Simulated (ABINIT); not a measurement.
# Dielectric calculation of SrCl2 (part 1 of 2)

The run: dielectric calculation of SrCl2 (Fm-3m, 3 atoms in the cell). Method and program: Kohn-Sham DFT of a periodic cell, LDA, PseudoDojo NC SR LDA v0.4.1 standard, no spin polarisation (ABINIT 10.8.3).

The structure derives from an entry of the Crystallography Open Database.

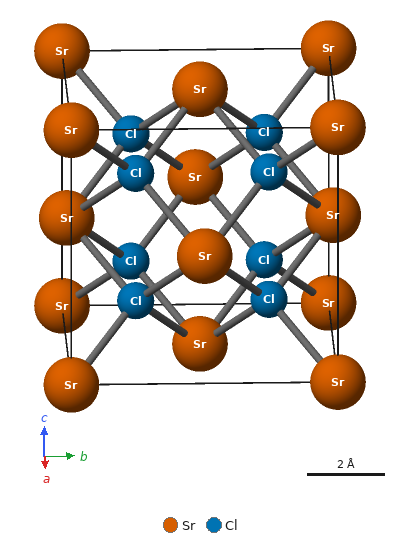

*The structure as given in the input (ball-and-stick view of the cell 4 times as large as that of the calculation, set on its symmetry axes, seen at an oblique angle). An atom can appear more than once, as a periodic image.*

Near neighbours in the periodic cell (some may lie outside the picture): Sr has 8 Cl at 3.02 Å; Cl has 4 Sr at 3.02 Å.

**Summary**

| quantity | value |
| --- | --- |
| outcome | converged |
| space group (tolerance 0.01 Å) | Fm-3m (225) |
| electrons treated | 24 |
| free energy | −1832.6411 eV |
| Fermi energy | 0.985 eV |
| pressure | −3.46 GPa |
| largest force (length of the vector) | under 0.001 eV/Å |
| ε∞ (xx, yy, zz) | 2.92, 2.92, 2.92 |
| Born charges (mean of the diagonal) | Sr1 (2.43 e); Cl2, Cl3 (−1.21 e) |
| hardware | 4 threads of AMD EPYC (Zen 3), 192 GiB of memory available, shared host |
| wall time | 35 s (CPU time 2.3 min) |
| peak memory | 0.32 GiB |

**Remarks**

Points of doubt noted for this run: cutoff too low for stress; k mesh coarse for field response. The k-point mesh may be coarse for a cell of this size, so the results may not be converged.

**The input**
```
# Datasets
ndtset 3

# Pseudopotentials
pp_dirpath "./"
pseudos "Sr.upf, Cl.upf"

# Structure
acell 3*1.0
rprim
     0.0000000000     6.5920261268     6.5920261268
     6.5920261268     0.0000000000     6.5920261268
     6.5920261268     6.5920261268     0.0000000000
ntypat 2
znucl 38 17
natom 3
typat 1 2 2
xred
            0.0            0.0            0.0
            3/4            3/4            3/4
            1/4            1/4            1/4

# Plane-wave basis
ecut 26.0

# k points
ngkpt 2 2 2
nshiftk 4
shiftk
     0.5000000000     0.5000000000     0.5000000000
     0.5000000000     0.0000000000     0.0000000000
     0.0000000000     0.5000000000     0.0000000000
     0.0000000000     0.0000000000     0.5000000000

# Exchange and correlation
ixc 7

# Bands and occupations
nband 12
occopt 1

# SCF cycle
nstep 80
diemac 6.0

# Output
prteig 0
prtebands 0
prtwf 0
prtden 0
prtpot 0

# Dataset 1: ground state
kptopt1 1
tolvrs1 1.0e-15
prtwf1 1

# Dataset 2: derivatives of the wave functions by k
iscf2 -3
rfelfd2 2
rfdir2 1 1 1
getwfk2 1
kptopt2 2
nqpt2 1
qpt2 0.0 0.0 0.0
tolwfr2 1.0e-18
prtwf2 1

# Dataset 3: response at q = 0 to electric field
rfelfd3 3
rfdir3 1 1 1
getwfk3 1
getddk3 2
kptopt3 2
nqpt3 1
qpt3 0.0 0.0 0.0
tolvrs3 1.0e-9
```

**File mrgddb.in**
```
merged_DDB
SrCl2
2
runo_DS1_DDB
runo_DS3_DDB
```

**File anaddb.abi**
```
ddb_filepath "merged_DDB"
output_file "anaddb.abo"
outdata_prefix "ana"
asr 2
chneut 1
dipdip 1
dieflag 2
enunit 0
```

Run as:
```bash
mpirun --bind-to none -np 4 abinit run.abi > log 2>&1
mrgddb < mrgddb.in > mrgddb.log 2>&1
anaddb anaddb.abi > anaddb.log 2>&1
```

**What the program printed**
```
.Version 10.8.3 of ABINIT
 DATASET    1 : space group Fm -3 m (#225); Bravais cF (face-center cubic)
================================================================================
 Values of the parameters that define the memory need for DATASET  1.
     intxc =       0    ionmov =       0      iscf =       7    lmnmax =       6
     lnmax =       6     mgfft =      45  mpssoang =       3    mqgrid =    3001
     natom =       3  nloc_mem =       1    nspden =       1   nspinor =       1
    nsppol =       1      nsym =      48    n1xccc =    2501    ntypat =       2
    occopt =       1   xclevel =       1
       mpw =        3644          nfft =       91125          nkpt =           2
================================================================================
================================================================================

 DATASET    2 : space group Fm -3 m (#225); Bravais cF (face-center cubic)
================================================================================
 Values of the parameters that define the memory need for DATASET  2 (RF).
     intxc =       0      iscf =      -3    lmnmax =       6     lnmax =       6
     mgfft =      45  mpssoang =       3    mqgrid =    3001     natom =       3
  nloc_mem =       1    nspden =       1   nspinor =       1    nsppol =       1
      nsym =      48    n1xccc =    2501    ntypat =       2    occopt =       1
   xclevel =       1
      nfft =       91125          nkpt =          16
================================================================================
================================================================================

 DATASET    3 : space group Fm -3 m (#225); Bravais cF (face-center cubic)
================================================================================
 Values of the parameters that define the memory need for DATASET  3 (RF).
     intxc =       0      iscf =       7    lmnmax =       6     lnmax =       6
     mgfft =      45  mpssoang =       3    mqgrid =    3001     natom =       3
  nloc_mem =       1    nspden =       1   nspinor =       1    nsppol =       1
      nsym =      48    n1xccc =    2501    ntypat =       2    occopt =       1
   xclevel =       1
      nfft =       91125          nkpt =          16
================================================================================
================================================================================

--------------------------------------------------------------------------------
------------- Echo of variables that govern the present computation ------------
--------------------------------------------------------------------------------
 -outvars: echo values of preprocessed input variables --------
            acell      1.0000000000E+00  1.0000000000E+00  1.0000000000E+00 Bohr
              amu      8.76200000E+01  3.54527000E+01
           diemac      6.00000000E+00
             ecut      2.60000000E+01 Hartree
           getddk1          0
           getddk2          0
           getddk3          2
           getwfk1          0
           getwfk2          1
           getwfk3          1
             iscf1          7
             iscf2         -3
             iscf3          7
              ixc           7
           jdtset        1    2    3
           kptopt1          1
           kptopt2          2
           kptopt3          2
         kptrlatt        2   -2    2     -2    2    2     -2   -2    2
          kptrlen      2.63681045E+01
            natom           3
            nband1         12
            nband2         12
            nband3         12
           ndtset           3
            ngfft          45      45      45
             nkpt1          2
             nkpt2         16
             nkpt3         16
             nqpt1          0
             nqpt2          1
             nqpt3          1
            nstep          80
             nsym          48
           ntypat           2
        optdriver1          0
        optdriver2          1
        optdriver3          1
           prtden           0
        prtebands           0
           prteig           0
            prtwf1          1
            prtwf2          1
            prtwf3          0
           rfelfd1          0
           rfelfd2          2
           rfelfd3          3
            rprim      0.0000000000E+00  6.5920261268E+00  6.5920261268E+00
                       6.5920261268E+00  0.0000000000E+00  6.5920261268E+00
                       6.5920261268E+00  6.5920261268E+00  0.0000000000E+00
           shiftk      5.00000000E-01  5.00000000E-01  5.00000000E-01
          spgroup         225
           tolvrs1     1.00000000E-15
           tolvrs2     0.00000000E+00
           tolvrs3     1.00000000E-09
           tolwfr1     0.00000000E+00
           tolwfr2     1.00000000E-18
           tolwfr3     0.00000000E+00
            typat      1  2  2
           xangst      0.0000000000E+00  0.0000000000E+00  0.0000000000E+00
                       5.2325249964E+00  5.2325249964E+00  5.2325249964E+00
                       1.7441749988E+00  1.7441749988E+00  1.7441749988E+00
            xcart      0.0000000000E+00  0.0000000000E+00  0.0000000000E+00
                       9.8880391902E+00  9.8880391902E+00  9.8880391902E+00
                       3.2960130634E+00  3.2960130634E+00  3.2960130634E+00
             xred      0.0000000000E+00  0.0000000000E+00  0.0000000000E+00
                       7.5000000000E-01  7.5000000000E-01  7.5000000000E-01
                       2.5000000000E-01  2.5000000000E-01  2.5000000000E-01
            znucl       38.00000   17.00000

================================================================================

 chkinp: Checking input parameters for consistency, jdtset=   1.

 chkinp: Checking input parameters for consistency, jdtset=   2.

 chkinp: Checking input parameters for consistency, jdtset=   3.

================================================================================
== DATASET  1 ==================================================================
     --> not optimal distribution: autoparal keyword recommended in input file <--

--- !DatasetInfo
iteration_state: {dtset: 1, }
dimensions: {natom: 3, nkpt: 2, mband: 12, nsppol: 1, nspinor: 1, nspden: 1, mpw: 3644, }
cutoff_energies: {ecut:  26.0, pawecutdg:  -1.0, }
electrons: {nelect:   2.40000000E+01, charge:   0.00000000E+00, occopt:   1.00000000E+00, tsmear:   1.00000000E-02, }
meta: {optdriver: 0, ionmov: 0, optcell: 0, iscf: 7, paral_kgb: 0, }
...

 Exchange-correlation functional for the present dataset will be:
  LDA: Perdew-Wang 92 LSD fit to Ceperley-Alder data - ixc=7
  J.P.Perdew and Y.Wang, PRB 45, 13244 (1992)

 Real(R)+Recip(G) space primitive vectors, cartesian coordinates (Bohr,Bohr^-1):
 R(1)=  0.0000000  6.5920261  6.5920261  G(1)= -0.0758492  0.0758492  0.0758492
 R(2)=  6.5920261  0.0000000  6.5920261  G(2)=  0.0758492 -0.0758492  0.0758492
 R(3)=  6.5920261  6.5920261  0.0000000  G(3)=  0.0758492  0.0758492 -0.0758492
 Unit cell volume ucvol=  5.7291047E+02 bohr^3
 Angles (23,13,12)=  6.00000000E+01  6.00000000E+01  6.00000000E+01 degrees

 getcut: wavevector=  0.0000  0.0000  0.0000  ngfft=  45  45  45
         ecut(hartree)=     26.000   => boxcut(ratio)=   2.05621

--- Pseudopotential description ------------------------------------------------
- pspini: atom type   1  psp file is ./Sr.upf
  38.00000  10.00000  180309                  znucl, zion, pspdat
12 -1012 2 -1 1812                            pspcod,pspxc,lmax,lloc,mmax
     nproj     2     2     2

- pspini: atom type   2  psp file is ./Cl.upf
  17.00000   7.00000  180309                  znucl, zion, pspdat
12 -1012 2 -1 1016                            pspcod,pspxc,lmax,lloc,mmax
     nproj     2     2     2

   7.19779866E+02                                ecore*ucvol(ha*bohr**3)
--------------------------------------------------------------------------------

================================================================================

--- !BeginCycle
iteration_state: {dtset: 1, }
solver: {iscf: 7, nstep: 80, nline: 4, wfoptalg: 0, }
tolerances: {tolvrs: 1.00E-15, }
...

     iter   Etot(hartree)      deltaE(h)  residm     vres2
 ETOT  1  -67.225022767810    -6.723E+01 4.219E-02 1.580E+01
 ETOT  2  -67.347204134422    -1.222E-01 7.993E-06 8.324E+00
 ETOT  3  -67.347741578607    -5.374E-04 1.117E-04 2.732E+00
 ETOT  4  -67.348222789739    -4.812E-04 1.575E-05 5.790E-01
 ETOT  5  -67.348318975036    -9.619E-05 2.107E-06 2.324E-03
 ETOT  6  -67.348319256658    -2.816E-07 2.572E-09 6.531E-04
 ETOT  7  -67.348319368572    -1.119E-07 1.542E-09 2.047E-05
 ETOT  8  -67.348319371732    -3.160E-09 4.764E-11 8.040E-07
 ETOT  9  -67.348319371852    -1.207E-10 1.864E-12 4.781E-08
 ETOT 10  -67.348319371859    -6.835E-12 1.839E-13 5.782E-12
 ETOT 11  -67.348319371854     4.988E-12 5.236E-17 4.665E-13
 ETOT 12  -67.348319371857    -2.814E-12 5.413E-19 3.043E-14
 ETOT 13  -67.348319371859    -1.663E-12 8.473E-20 5.867E-16

 At SCF step   13       vres2   =  5.87E-16 < tolvrs=  1.00E-15 =>converged.

 Cartesian components of stress tensor (hartree/bohr^3)
  sigma(1 1)=  1.17593610E-04  sigma(3 2)=  0.00000000E+00
  sigma(2 2)=  1.17593610E-04  sigma(3 1)=  0.00000000E+00
  sigma(3 3)=  1.17593610E-04  sigma(2 1)=  0.00000000E+00

--- !ResultsGS
iteration_state: {dtset: 1, }
comment   : Summary of ground state results
lattice_vectors:
- [  0.0000000,   6.5920261,   6.5920261, ]
- [  6.5920261,   0.0000000,   6.5920261, ]
- [  6.5920261,   6.5920261,   0.0000000, ]
lattice_lengths: [   9.32253,    9.32253,    9.32253, ]
lattice_angles: [ 60.000,  60.000,  60.000, ] # degrees, (23, 13, 12)
lattice_volume:   5.7291047E+02
convergence: {deltae: -1.663E-12, res2:  5.867E-16, residm:  8.473E-20, diffor: null, }
etotal    :  -6.73483194E+01
entropy   :   0.00000000E+00
fermie    :   3.62160066E-02
cartesian_stress_tensor: # hartree/bohr^3
- [  1.17593610E-04,   0.00000000E+00,   0.00000000E+00, ]
- [  0.00000000E+00,   1.17593610E-04,   0.00000000E+00, ]
- [  0.00000000E+00,   0.00000000E+00,   1.17593610E-04, ]
pressure_GPa:  -3.4597E+00
xred      :
- [  0.0000E+00,   0.0000E+00,   0.0000E+00, Sr]
- [  7.5000E-01,   7.5000E-01,   7.5000E-01, Cl]
- [  2.5000E-01,   2.5000E-01,   2.5000E-01, Cl]
cartesian_forces: # hartree/bohr
- [ -0.00000000E+00,  -0.00000000E+00,  -0.00000000E+00, ]
- [ -0.00000000E+00,  -0.00000000E+00,  -0.00000000E+00, ]
- [ -0.00000000E+00,  -0.00000000E+00,  -0.00000000E+00, ]
force_length_stats: {min:   0.00000000E+00, max:   0.00000000E+00, mean:   0.00000000E+00, }
...

 Integrated electronic density in atomic spheres:
 ------------------------------------------------
 Atom  Sphere_radius  Integrated_density
    1        2.00000          6.73977684
    2        2.00000          5.04066044
    3        2.00000          5.04066044
================================================================================

 ----iterations are completed or convergence reached----

 Mean square residual over all n,k,spin=   20.061E-21; max=  84.732E-21
 reduced coordinates (array xred) for    3 atoms
       0.000000000000      0.000000000000      0.000000000000
       0.750000000000      0.750000000000      0.750000000000
       0.250000000000      0.250000000000      0.250000000000
 rms dE/dt=  0.0000E+00; max dE/dt=  0.0000E+00; dE/dt below (all hartree)
    1       0.000000000000      0.000000000000      0.000000000000
    2       0.000000000000      0.000000000000      0.000000000000
    3       0.000000000000      0.000000000000      0.000000000000

 cartesian coordinates (angstrom) at end:
    1      0.00000000000000     0.00000000000000     0.00000000000000
    2      5.23252499641979     5.23252499641979     5.23252499641979
    3      1.74417499880660     1.74417499880660     1.74417499880660

 cartesian forces (hartree/bohr) at end:
    1     -0.00000000000000    -0.00000000000000    -0.00000000000000
    2     -0.00000000000000    -0.00000000000000    -0.00000000000000
    3     -0.00000000000000    -0.00000000000000    -0.00000000000000
 frms,max,avg= 0.0000000E+00 0.0000000E+00   0.000E+00  0.000E+00  0.000E+00 h/b

 cartesian forces (eV/Angstrom) at end:
    1     -0.00000000000000    -0.00000000000000    -0.00000000000000
    2     -0.00000000000000    -0.00000000000000    -0.00000000000000
    3     -0.00000000000000    -0.00000000000000    -0.00000000000000
 frms,max,avg= 0.0000000E+00 0.0000000E+00   0.000E+00  0.000E+00  0.000E+00 e/A
 length scales=  1.000000000000  1.000000000000  1.000000000000 bohr
              =  0.529177210544  0.529177210544  0.529177210544 angstroms
 Fermi (or HOMO) energy (hartree) =   0.03622   Average Vxc (hartree)=  -0.32989
 Eigenvalues (hartree) for nkpt=   2  k points:
 kpt#   1, nband= 12, wtk=  0.75000, kpt= -0.2500  0.5000  0.0000 (reduced coord)
  -1.14870   -0.49847   -0.49169   -0.48901   -0.41150   -0.40623   -0.03350   -0.01788
  -0.01286    0.02851    0.03206    0.03622
 prteigrs : prtvol=0 or 1, do not print more k-points.
```
